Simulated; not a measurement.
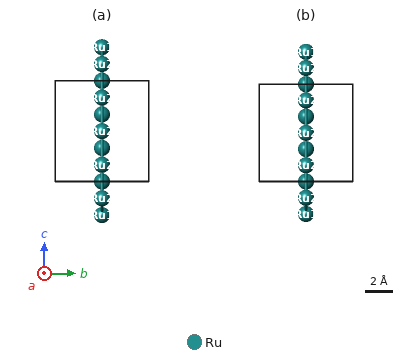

The structure of a wire of composition Ru before (left) and after (right) a relaxation, at one scale.

Style: ball-and-stick. Shown: the 3 repeat of the cell, with the vacuum cut short, along the a axis.

Case: strip chain of atoms.

Computed with an electronic-structure code, DFT PBEsol, scalar-relativistic, plane waves, PAW.

Input
```yaml
crystal:
  lattice:
    - [11.1, 0.0, 0.0]
    - [0.0, 9.3, 0.0]
    - [0.0, 0.0, 2.5115556483]
  atoms:
    - { symbol: Ru, position: [0.4039435627, 0.5, 0.0], spin: 1.5 }
    - { symbol: Ru, position: [0.5960564373, 0.5, 0.5], spin: 1.5 }
basis:
  ecutwfc: 420
kpoints:
  mp_grid: { grid: [1, 1, 26] }
hamiltonian:
  xc: pbesol
scf:
  occupations: { method: gaussian, width: 0.05 }
output:
  forces: true
  stress: true
  eigenvalues: true
  populations: true
  write_density: true
  write_potential: true
  elf: true
  volumetric_format: npy
magnetization:
  spin_polarized: true
relax:
  adjacent_minimum: "off"
  f_tol: 0.01
  max_steps: 45
  cell: { fix: [a, b, alpha, beta, gamma], stress_tol: 0.03 }
```

Launched with:
```bash
dft run input.yaml --threads 2 --pin off --max-ram 5120MiB --backend cpu --events-out ev --progress --plain --runs-dir out
```

Describe what moved and what it gained.

The largest moves relative to the structure's centre, 0.014 Å, are those of Ru1 and Ru2. Along the periodic axis the drawn cell goes c 7.535 → 7.276 Å (−3.4 %). Near-neighbour distances that change, for instance: Ru1–Ru1 2.512 → 2.425 Å, Ru1–Ru2 2.475 → 2.428 Å. The energy falls by 75.1 meV per cell of the calculation in 4 accepted moves (5 points after the start). Largest force component: 0.82 eV/Å at the start, 0.00076 eV/Å at the end. At 1 point the geometry stayed and the basis and grid were re-selected for the new cell (energy shift of 0.5 meV per cell of the calculation at most each time). The run took 73 s on 2 threads of Arm Neoverse N1, with other jobs on the host, peak memory 0.56 GiB.

Limits of the set-up: the k-point mesh may be coarse for a cell with partly filled bands.
